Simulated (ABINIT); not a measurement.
# Single-point calculation, with input and output: Si

System: Si (4 atoms in the cell).
Method: Kohn-Sham DFT of a periodic cell, LDA-PZ, HGH LDA, no spin polarisation (ABINIT 10.8.3).

The structure derives from a Materials Project entry.

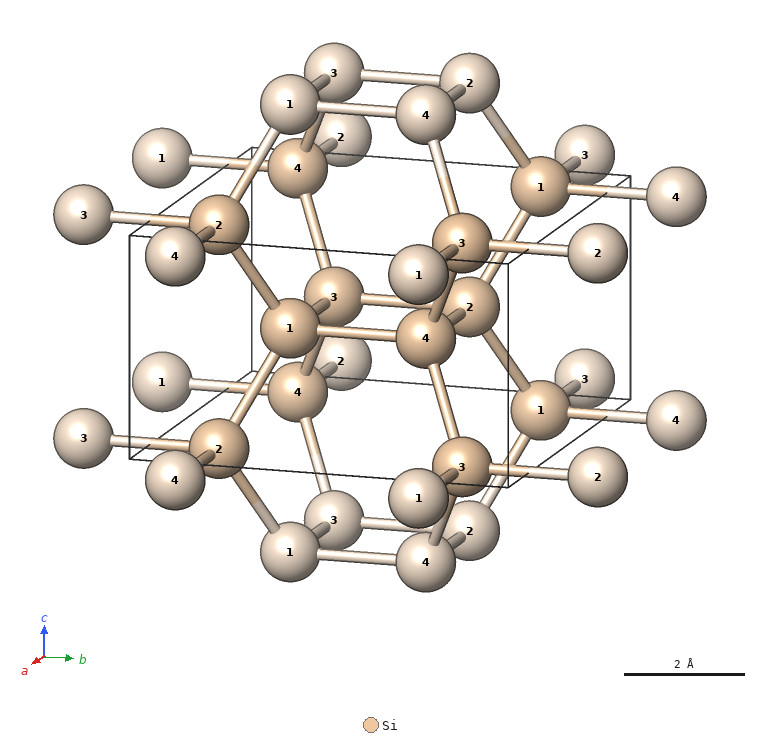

The structure as given in the input (ball-and-stick view of the cell 2 times as large as that of the calculation, set on its symmetry axes, seen slightly off an axis; neighbours outside the cell are drawn fainter; atoms are numbered from 1 in the order of the input). An atom can appear more than once, as a periodic image.

**Summary**

| quantity | value |
| --- | --- |
| outcome | converged |
| space group (tolerance 0.01 Å) | I4/mmm (139) |
| electrons treated | 16 |
| free energy | −431.4714 eV |
| Fermi energy | 6.664 eV |
| gap on the k-point mesh | 0.22 eV |
| pressure | −2.80 GPa |
| largest force (length of the vector) | 0.031 eV/Å |
| hardware | 1 thread of AMD EPYC (Zen 3), 32 GiB of memory available, shared host |
| wall time | 28 s |
| peak memory | 0.07 GiB |

**The input**
```
# Pseudopotentials
pp_dirpath "./"
pseudos "Si.hgh"

# Structure
acell 3*1.0
rprim
    -6.2841789508     6.2841789508     3.6327824033
     6.2841789508    -6.2841789508     3.6327824033
     6.2841789508     6.2841789508    -3.6327824033
ntypat 1
znucl 14
natom 4
typat 1 1 1 1
xred
     0.8211989400     0.1788010600     0.0000000000
     0.1788010600     0.8211989400     0.0000000000
     0.8211989400     0.8211989400     0.6423978800
     0.1788010600     0.1788010600     0.3576021200

# Plane-wave basis
ecut 18.0

# k points
kptopt 1
ngkpt 6 6 6
nshiftk 1
shiftk 0.0 0.0 0.0

# Exchange and correlation
ixc 2

# Bands and occupations
nband 12
occopt 3
tsmear 0.05 eV

# SCF cycle
nstep 100
tolvrs 1.0e-10

# Output
iomode 3
prtwf 0
prteig 0
prtebands 0
enunit 2
prtden 1
prtvha 1
prtvclmb 1
prtpot 1
prtelf 1
```

Launch command:
```bash
abinit run.abi > log 2>&1
```

**Log**
```
.Version 10.8.3 of ABINIT
 Symmetries : space group I4/m m m (#139); Bravais tI (body-center tetrag.)
================================================================================
 Values of the parameters that define the memory need of the present run
     intxc =       0    ionmov =       0      iscf =       7    lmnmax =       3
     lnmax =       3     mgfft =      40  mpssoang =       2    mqgrid =    3001
     natom =       4  nloc_mem =       1    nspden =       1   nspinor =       1
    nsppol =       1      nsym =      16    n1xccc =       0    ntypat =       1
    occopt =       3   xclevel =       1
       mpw =        2104          nfft =       64000          nkpt =          30
================================================================================
================================================================================

--------------------------------------------------------------------------------
------------- Echo of variables that govern the present computation ------------
--------------------------------------------------------------------------------
 -outvars: echo values of preprocessed input variables --------
            acell      1.0000000000E+00  1.0000000000E+00  1.0000000000E+00 Bohr
              amu      2.80855000E+01
             ecut      1.80000000E+01 Hartree
           enunit           2
              ixc           2
         kptrlatt        6    0    0      0    6    0      0    0    6
          kptrlen      4.35933888E+01
            natom           4
            nband          12
            ngfft          40      40      40
             nkpt          30
            nstep         100
             nsym          16
           ntypat           1
           occopt           3
        prtebands           0
           prteig           0
           prtelf           1
           prtpot           1
         prtvclmb           1
           prtvha           1
            prtwf           0
            rprim     -6.2841789508E+00  6.2841789508E+00  3.6327824033E+00
                       6.2841789508E+00 -6.2841789508E+00  3.6327824033E+00
                       6.2841789508E+00  6.2841789508E+00 -3.6327824033E+00
          spgroup         139
           tolvrs      1.00000000E-10
           tsmear      1.83746611E-03 Hartree
            typat      1  1  1  1
           xangst     -2.1362583605E+00  2.1362583605E+00  1.9223856587E+00
                       2.1362583605E+00 -2.1362583605E+00  1.9223856587E+00
                       2.1362583605E+00  2.1362583605E+00  1.9223856587E+00
                       1.1891859272E+00  1.1891859272E+00 -7.2850434574E-18
            xcart     -4.0369432355E+00  4.0369432355E+00  3.6327824033E+00
                       4.0369432355E+00 -4.0369432355E+00  3.6327824033E+00
                       4.0369432355E+00  4.0369432355E+00  3.6327824033E+00
                       2.2472357153E+00  2.2472357153E+00 -1.3766736950E-17
             xred      8.2119894000E-01  1.7880106000E-01 -1.7952863911E-17
                       1.7880106000E-01  8.2119894000E-01 -1.0737042762E-17
                       8.2119894000E-01  8.2119894000E-01  6.4239788000E-01
                       1.7880106000E-01  1.7880106000E-01  3.5760212000E-01
            znucl       14.00000

================================================================================

 chkinp: Checking input parameters for consistency.

================================================================================
== DATASET  1 ==================================================================

--- !DatasetInfo
iteration_state: {dtset: 1, }
dimensions: {natom: 4, nkpt: 30, mband: 12, nsppol: 1, nspinor: 1, nspden: 1, mpw: 2104, }
cutoff_energies: {ecut:  18.0, pawecutdg:  -1.0, }
electrons: {nelect:   1.60000000E+01, charge:   0.00000000E+00, occopt:   3.00000000E+00, tsmear:   1.83746611E-03, }
meta: {optdriver: 0, ionmov: 0, optcell: 0, iscf: 7, paral_kgb: 0, }
...

 Exchange-correlation functional for the present dataset will be:
  LDA: Perdew-Zunger-Ceperley-Alder - ixc=2
  J.P.Perdew and A.Zunger, PRB 23, 5048 (1981)

 Real(R)+Recip(G) space primitive vectors, cartesian coordinates (Bohr,Bohr^-1):
 R(1)= -6.2841790  6.2841790  3.6327824  G(1)=  0.0000000  0.0795649  0.1376355
 R(2)=  6.2841790 -6.2841790  3.6327824  G(2)=  0.0795649  0.0000000  0.1376355
 R(3)=  6.2841790  6.2841790 -3.6327824  G(3)=  0.0795649  0.0795649  0.0000000
 Unit cell volume ucvol=  5.7384746E+02 bohr^3
 Angles (23,13,12)=  9.82312295E+01  9.82312295E+01  1.35533751E+02 degrees

 getcut: wavevector=  0.0000  0.0000  0.0000  ngfft=  40  40  40
         ecut(hartree)=     18.000   => boxcut(ratio)=   2.18185

--- Pseudopotential description ------------------------------------------------
- pspini: atom type   1  psp file is ./Si.hgh
    3    1    1    0      2001   0.00000      pspcod,pspxc,lmax,lloc,mmax,r2well

 pspatm : COMMENT -
  the projectors are not normalized,
  so that the KB energies are not consistent with
  definition in PRB44, 8503 (1991).
  However, this does not influence the results obtained hereafter.

  -3.18497630E+02                                ecore*ucvol(ha*bohr**3)
--------------------------------------------------------------------------------

================================================================================

--- !BeginCycle
iteration_state: {dtset: 1, }
solver: {iscf: 7, nstep: 100, nline: 4, wfoptalg: 0, }
tolerances: {tolvrs: 1.00E-10, }
...

     iter   Etot(hartree)      deltaE(h)  residm     vres2
 ETOT  1  -15.837566503446    -1.584E+01 1.256E-02 8.509E+01
 ETOT  2  -15.855628734950    -1.806E-02 9.913E-04 5.716E+00
 ETOT  3  -15.856260792520    -6.321E-04 4.110E-04 2.829E-01
 ETOT  4  -15.856282394448    -2.160E-05 1.190E-04 9.513E-03
 ETOT  5  -15.856282993819    -5.994E-07 7.729E-05 8.075E-04
 ETOT  6  -15.856283057160    -6.334E-08 1.580E-05 1.717E-05
 ETOT  7  -15.856283058456    -1.296E-09 2.774E-05 2.699E-07
 ETOT  8  -15.856283058482    -2.638E-11 1.048E-05 1.472E-09
 ETOT  9  -15.856283058482     1.670E-13 8.879E-06 2.121E-11

 At SCF step    9       vres2   =  2.12E-11 < tolvrs=  1.00E-10 =>converged.

 Compute ELF
--------------------------------------------------------------------------------

 Compute kinetic energy density

 Compute gradient of the electron density
 Electron Localization Function (ELF) [min:0;max:1]
)     Maximum=    9.5391E-01  at reduced coord.    0.5000    0.5000    0.5000
)     Minimum=    0.0000E+00  at reduced coord.    0.8250    0.1750    0.0000
   Integrated=    2.3932E+02

--------------------------------------------------------------------------------
 End of ELF section

 Cartesian components of stress tensor (hartree/bohr^3)
  sigma(1 1)=  9.32404283E-05  sigma(3 2)=  0.00000000E+00
  sigma(2 2)=  9.32404283E-05  sigma(3 1)=  0.00000000E+00
  sigma(3 3)=  9.87017758E-05  sigma(2 1)=  0.00000000E+00

--- !ResultsGS
iteration_state: {dtset: 1, }
comment   : Summary of ground state results
lattice_vectors:
- [ -6.2841790,   6.2841790,   3.6327824, ]
- [  6.2841790,  -6.2841790,   3.6327824, ]
- [  6.2841790,   6.2841790,  -3.6327824, ]
lattice_lengths: [   9.60099,    9.60099,    9.60099, ]
lattice_angles: [ 98.231,  98.231, 135.534, ] # degrees, (23, 13, 12)
lattice_volume:   5.7384746E+02
convergence: {deltae:  1.670E-13, res2:  2.121E-11, residm:  8.879E-06, diffor: null, }
etotal    :  -1.58562831E+01
entropy   :   0.00000000E+00
fermie    :   2.44907648E-01
cartesian_stress_tensor: # hartree/bohr^3
- [  9.32404283E-05,   0.00000000E+00,   0.00000000E+00, ]
- [  0.00000000E+00,   9.32404283E-05,   0.00000000E+00, ]
- [  0.00000000E+00,   0.00000000E+00,   9.87017758E-05, ]
pressure_GPa:  -2.7968E+00
xred      :
- [  8.2120E-01,   1.7880E-01,  -1.7953E-17, Si]
- [  1.7880E-01,   8.2120E-01,  -1.0737E-17, Si]
- [  8.2120E-01,   8.2120E-01,   6.4240E-01, Si]
- [  1.7880E-01,   1.7880E-01,   3.5760E-01, Si]
cartesian_forces: # hartree/bohr
- [ -4.24329225E-04,   4.24329225E-04,   2.27890019E-20, ]
- [  4.24329225E-04,  -4.24329225E-04,  -9.96094648E-21, ]
- [  4.24329225E-04,   4.24329225E-04,  -2.82002288E-20, ]
- [ -4.24329225E-04,  -4.24329225E-04,   1.53721734E-20, ]
force_length_stats: {min:   6.00092145E-04, max:   6.00092145E-04, mean:   6.00092145E-04, }
...

 Integrated electronic density in atomic spheres:
 ------------------------------------------------
 Atom  Sphere_radius  Integrated_density
    1        2.00000          1.77869953
    2        2.00000          1.77869953
    3        2.00000          1.77869953
    4        2.00000          1.77869953
================================================================================

 ----iterations are completed or convergence reached----

 Mean square residual over all n,k,spin=   37.056E-09; max=  88.789E-07
 reduced coordinates (array xred) for    4 atoms
       0.821198940000      0.178801060000     -0.000000000000
       0.178801060000      0.821198940000     -0.000000000000
       0.821198940000      0.821198940000      0.642397880000
       0.178801060000      0.178801060000      0.357602120000
 rms dE/dt=  3.7711E-03; max dE/dt=  5.3331E-03; dE/dt below (all hartree)
    1      -0.005333121567      0.005333121567      0.000000000000
    2       0.005333121567     -0.005333121567      0.000000000000
    3       0.000000000000      0.000000000000     -0.005333121567
    4       0.000000000000      0.000000000000      0.005333121567

 cartesian coordinates (angstrom) at end:
    1     -2.13625836050464     2.13625836050464     1.92238565869162
    2      2.13625836050464    -2.13625836050464     1.92238565869162
    3      2.13625836050464     2.13625836050464     1.92238565869162
    4      1.18918592723902     1.18918592723902    -0.00000000000000

 cartesian forces (hartree/bohr) at end:
    1     -0.00042432922490     0.00042432922490     0.00000000000000
    2      0.00042432922490    -0.00042432922490    -0.00000000000000
    3      0.00042432922490     0.00042432922490    -0.00000000000000
    4     -0.00042432922490    -0.00042432922490     0.00000000000000
 frms,max,avg= 3.4646336E-04 4.2432922E-04   0.000E+00  0.000E+00  0.000E+00 h/b

 cartesian forces (eV/Angstrom) at end:
    1     -0.02181988604971     0.02181988604971     0.00000000000000
    2      0.02181988604971    -0.02181988604971    -0.00000000000000
    3      0.02181988604971     0.02181988604971    -0.00000000000000
    4     -0.02181988604971    -0.02181988604971     0.00000000000000
 frms,max,avg= 1.7815862E-02 2.1819886E-02   0.000E+00  0.000E+00  0.000E+00 e/A
 length scales=  1.000000000000  1.000000000000  1.000000000000 bohr
              =  0.529177210544  0.529177210544  0.529177210544 angstroms
 Fermi (or HOMO) energy (hartree) =   0.24491   Average Vxc (hartree)=  -0.32575
 Eigenvalues (hartree) for nkpt=  30  k points:
 kpt#   1, nband= 12, wtk=  0.00463, kpt=  0.0000  0.0000  0.0000 (reduced coord)
  -0.20158   -0.04655    0.03608    0.03608    0.10293    0.18652    0.18652    0.22104
   0.29345    0.29660    0.29660    0.32505
      occupation numbers for kpt#   1
   2.00000    2.00000    2.00000    2.00000    2.00000    2.00000    2.00000    2.00000
   0.00000    0.00000    0.00000    0.00000
 prteigrs : prtvol=0 or 1, do not print more k-points.

 Fermi (or HOMO) energy (eV) =   6.66428   Average Vxc (eV)=  -8.86405
 Eigenvalues (   eV  ) for nkpt=  30  k points:
 kpt#   1, nband= 12, wtk=  0.00463, kpt=  0.0000  0.0000  0.0000 (reduced coord)
  -5.48532   -1.26663    0.98180    0.98180    2.80083    5.07536    5.07536    6.01470
   7.98522    8.07083    8.07083    8.84517
 prteigrs : prtvol=0 or 1, do not print more k-points.

--- !EnergyTerms
iteration_state     : {dtset: 1, }
comment             : Components of total free energy in Hartree
kinetic             :  6.27893788239502E+00
hartree             :  1.46709969606160E+00
xc                  : -4.77954471873813E+00
Ewald energy        : -1.60789801945894E+01
psp_core            : -5.55021415423097E-01
local_psp           : -5.35418502198714E+00
non_local_psp       :  3.16543589964036E+00
internal            : -1.58562578726408E+01
'-kT*entropy'       : -2.51858414534832E-05
total_energy        : -1.58562830584823E+01
total_energy_eV     : -4.31471442729966E+02
band_energy         :  7.92224786839904E-01
...

 Cartesian components of stress tensor (hartree/bohr^3)
  sigma(1 1)=  9.32404283E-05  sigma(3 2)=  0.00000000E+00
  sigma(2 2)=  9.32404283E-05  sigma(3 1)=  0.00000000E+00
  sigma(3 3)=  9.87017758E-05  sigma(2 1)=  0.00000000E+00

-Cartesian components of stress tensor (GPa)         [Pressure= -2.7968E+00 GPa]
- sigma(1 1)=  2.74322811E+00  sigma(3 2)=  0.00000000E+00
- sigma(2 2)=  2.74322811E+00  sigma(3 1)=  0.00000000E+00
- sigma(3 3)=  2.90390650E+00  sigma(2 1)=  0.00000000E+00

== END DATASET(S) ==============================================================
================================================================================

 -outvars: echo values of variables after computation  --------
            acell      1.0000000000E+00  1.0000000000E+00  1.0000000000E+00 Bohr
           etotal     -1.5856283058E+01
            fcart     -4.2432922490E-04  4.2432922490E-04  2.2789001871E-20
                       4.2432922490E-04 -4.2432922490E-04 -9.9609464833E-21
                       4.2432922490E-04  4.2432922490E-04 -2.8200228798E-20
                      -4.2432922490E-04 -4.2432922490E-04  1.5372173410E-20
            rprim     -6.2841789508E+00  6.2841789508E+00  3.6327824033E+00
                       6.2841789508E+00 -6.2841789508E+00  3.6327824033E+00
                       6.2841789508E+00  6.2841789508E+00 -3.6327824033E+00
           strten      9.3240428348E-05  9.3240428348E-05  9.8701775764E-05
                       0.0000000000E+00  0.0000000000E+00  0.0000000000E+00
           xangst     -2.1362583605E+00  2.1362583605E+00  1.9223856587E+00
                       2.1362583605E+00 -2.1362583605E+00  1.9223856587E+00
                       2.1362583605E+00  2.1362583605E+00  1.9223856587E+00
                       1.1891859272E+00  1.1891859272E+00 -7.2850434574E-18
             xred      8.2119894000E-01  1.7880106000E-01 -1.7952863911E-17
                       1.7880106000E-01  8.2119894000E-01 -1.0737042762E-17
                       8.2119894000E-01  8.2119894000E-01  6.4239788000E-01
                       1.7880106000E-01  1.7880106000E-01  3.5760212000E-01
 Calculation completed.
```
